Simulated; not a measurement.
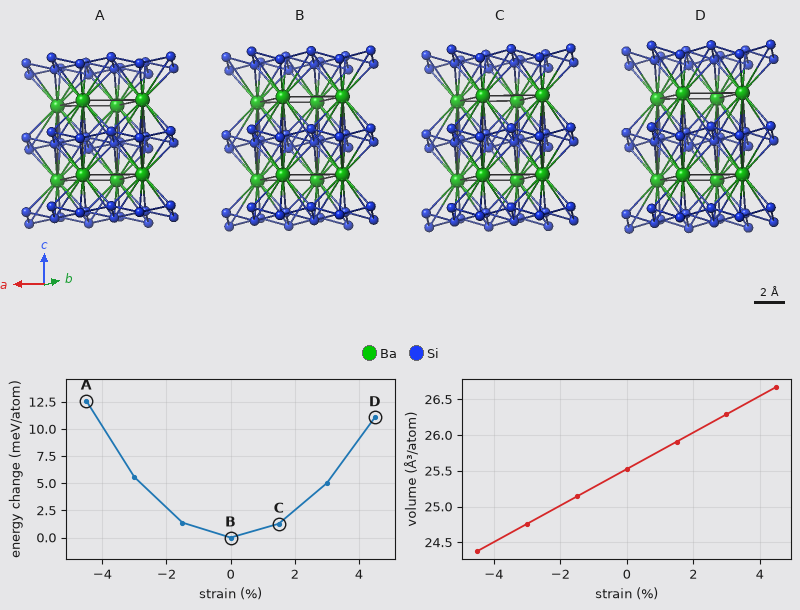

Members of a series of calculations on solid BaSi$_{2}$ (set up in P-3m1), marked on the first curve. A ball-and-stick model of the cell of the calculation, seen from a free direction.

Theory: DFT PBE, scalar-relativistic, plane waves, PAW. Set-up: plane-wave cutoff 420 eV; k-point mesh 12 × 12 × 8; occupations gaussian; smearing width 0.1 eV; no spin polarisation.

Question: Which kind of strain is it, and how does the structure respond?

Answer: Strain along c alone, the other axes held, atoms relaxed. A (strain −4.5 %): energy change 12.6 meV/atom, volume 24.38 Å³ per atom. B (strain 0.0 %): energy change 0.0 meV/atom, volume 25.52 Å³ per atom. C (strain 1.5 %): energy change 1.3 meV/atom, volume 25.91 Å³ per atom. D (strain 4.5 %): energy change 11.1 meV/atom, volume 26.67 Å³ per atom. The rest compares A with D. The drawn cell changes as follows: a = b unchanged at 4.070 Å, c 5.096 → 5.577 Å (+9.4 %); the volume changes by +9.4 %. Among the bonded contacts that change: Ba–Si 3.681 → 3.942 Å, Ba–Si 3.263 → 3.368 Å, Si–Si 2.418 → 2.468 Å.

Wall-clock times with 3 atoms in the input, where recorded: PBE single point, 8.6 s; PBE relaxation (6 runs), 18 to 20 s each. They ran on one thread (processor not recorded). This isn't a like-for-like benchmark. The program was a development build.
